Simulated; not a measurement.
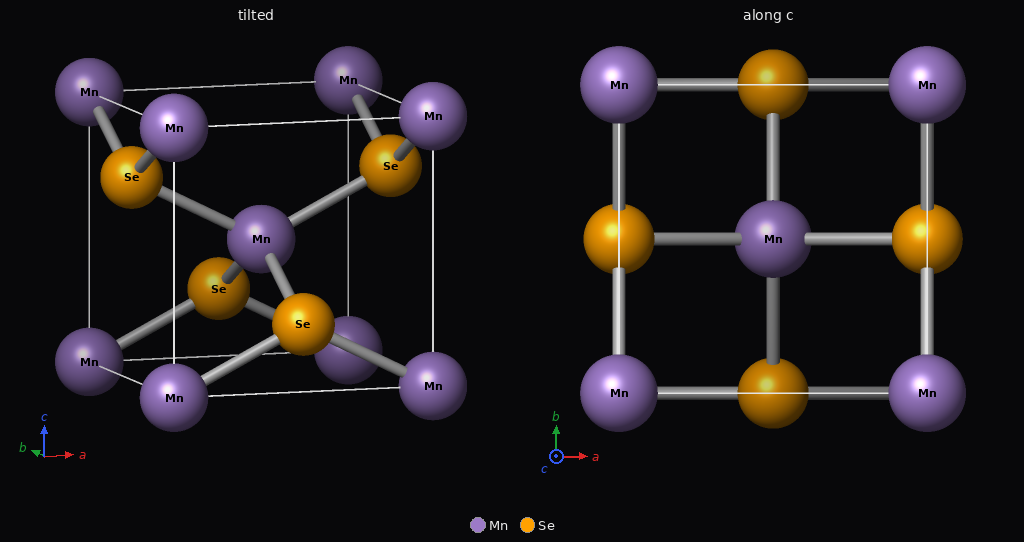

Ball-and-stick representation of a periodic structure, projected slightly off an axis and along the c axis. The wireframe shows the conventional unit cell.

MnSe, space group I-4m2 (No. 119), a = 4.62 Å, b = 4.62 Å, c = 4.62 Å, α = 90.00°, β = 90.00°, γ = 90.00°.

Electronic-structure method: DFT PBEsol, scalar-relativistic, plane waves, PAW. Parameters: wavefunction cutoff 420 eV, k-points about 0.12 Å⁻¹ apart, Gaussian smearing of 0.15 eV, collinear spins. The state is ferromagnetic, in a cell of 2 atoms.

Metal or not?

No gap: in this calculation bands cross the Fermi level.

State the hydrostatic pressure.

The computed pressure is -2.9 GPa (stretched: it would shrink). The stress isn't hydrostatic: its largest component is 4.0 GPa in size.

It derives from a structure as deposited in the Crystallography Open Database. The cell was then strained or its atoms displaced on purpose. It was run through an electronic-structure code as a DFT input.

Cost: the PBEsol single point behind this (2 atoms in its input) took 2 min of wall time on one thread of Arm Neoverse V1, with a peak memory of 0.89 GiB. The host was shared, so the time is rough. The program was a development build.
